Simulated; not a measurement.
System: BN (a slab or sheet, periodic in two directions).

The given structure:
```
CELL_PARAMETERS angstrom
2.50880 0.00140 0.00000
1.25310 2.17340 0.00000
0.00000 0.00000 26.00000
ATOMIC_POSITIONS crystal
B 0.50000 0.50000 0.50000
N 0.83333 0.83333 0.50000
```

One of the inputs:
```
crystal:
  lattice:
    - [2.5087542034, 0.0014369843, 0.0]
    - [1.2531178291, 2.173371902, 0.0]
    - [0.0, 0.0, 32.6]
  atoms:
    - { symbol: B, position: [0.4999824924, 0.4999824924, 0.4493865031] }
    - { symbol: "N", position: [0.8333175176, 0.8333175176, 0.4493865031] }
    - { symbol: B, position: [0.9999824924, 0.4999824924, 0.5506134969] }
    - { symbol: "N", position: [0.3333175176, 0.8333175176, 0.5506134969] }
  periodic: [true, true, false]
basis:
  ecutwfc: 420
kpoints:
  mp_grid: { grid: [10, 10, 1] }
  band_path:
    path:
      - [0, 0, 0]
      - [0.5, 0, 0]
      - [0.6666666666667, 0.3333333333333, 0]
      - [0, 0, 0]
    npoints: 8
hamiltonian:
  xc: pbe
  dispersion: d3bj
scf:
  occupations: { method: gaussian, width: 0.02 }
output:
  forces: true
  stress: true
  eigenvalues: true
  write_density: true
  write_potential: true
  elf: true
  volumetric_format: npy
relax:
  adjacent_minimum: "off"
  f_tol: 0.01
  max_steps: 50
  constraints: [{ sites: [0, 2], fix: xy }]
```

Command:
```bash
dft run input.yaml --threads 1 --pin off --max-ram 3072MiB --backend cpu --events-out ev --progress --plain --runs-dir out
```

Calculation: two copies of the given sheet stacked at its own cell, the upper one shifted in fractions of a and b and turned or not by 180 degrees, heights relaxed, the binding energy counts from two free sheets, negative where bound, plane waves with PAW datasets, Γ-centred k mesh. Level: PBE with D3(BJ), no spin polarisation.

- wave cutoff: 420 eV
- k mesh: 10×10×1
- occupations: Gaussian
- smearing width: 0.02 eV
- boundary: isolated

Key: 1 = shift (0, 0); 2 = shift (0.333, 0.333); 3 = shift (0.667, 0.667); 4 = shift (0.5, 0); 5 = turned, shift (0, 0); 6 = turned, shift (0.333, 0.333); 7 = turned, shift (0.667, 0.667); 8 = turned, shift (0.5, 0).

What does the calculation give for the binding energy of the bilayer in each stacking?

The lowest are no. 2, no. 3 and no. 6, which are equal within what the calculation resolves; the next, no. 4, is 0.61 meV/Å² higher. In rising order: no. 2 (−17.29), no. 3 (−17.29), no. 6 (−17.18), no. 4 (−16.68), no. 5 (−16.62), no. 8 (−15.36), no. 7 (−13.86), no. 1 (−13.49), in meV/Å². The distance between centres, in Å, is 3.617 for no. 1, 3.347 for no. 2, 3.347 for no. 3, 3.368 for no. 4, 3.373 for no. 5, 3.367 for no. 6, 3.579 for no. 7 and 3.461 for no. 8. The gap on sampled points, in eV, is 4.149 for no. 1, 4.493 for no. 2, 4.493 for no. 3, 4.190 for no. 4, 4.150 for no. 5, 4.492 for no. 6, 4.207 for no. 7 and 4.220 for no. 8.

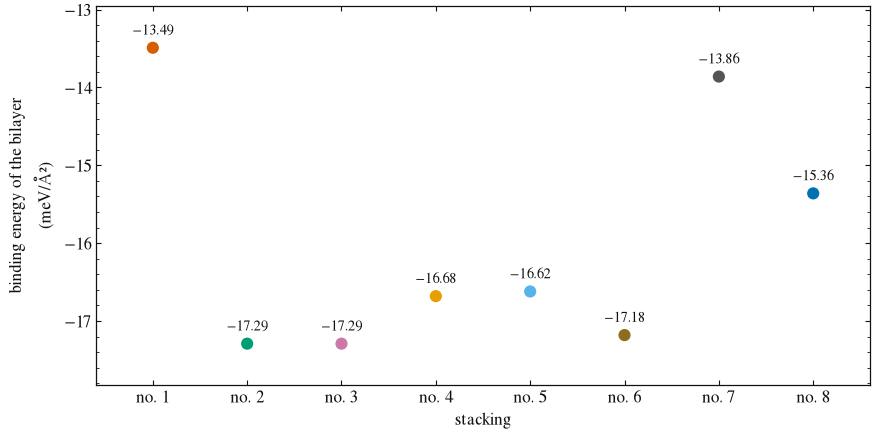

Caveats: gap smaller between mesh points; xc potential rough in thin density.

Wall-clock times: PBE+D3(BJ) cell relaxation (2 atoms), 23 s; PBE+D3(BJ) relaxation (8 runs, 4 atoms), 37 s to 2 min each. They ran on one thread (processor not recorded). This isn't a like-for-like benchmark. The program was a development build.
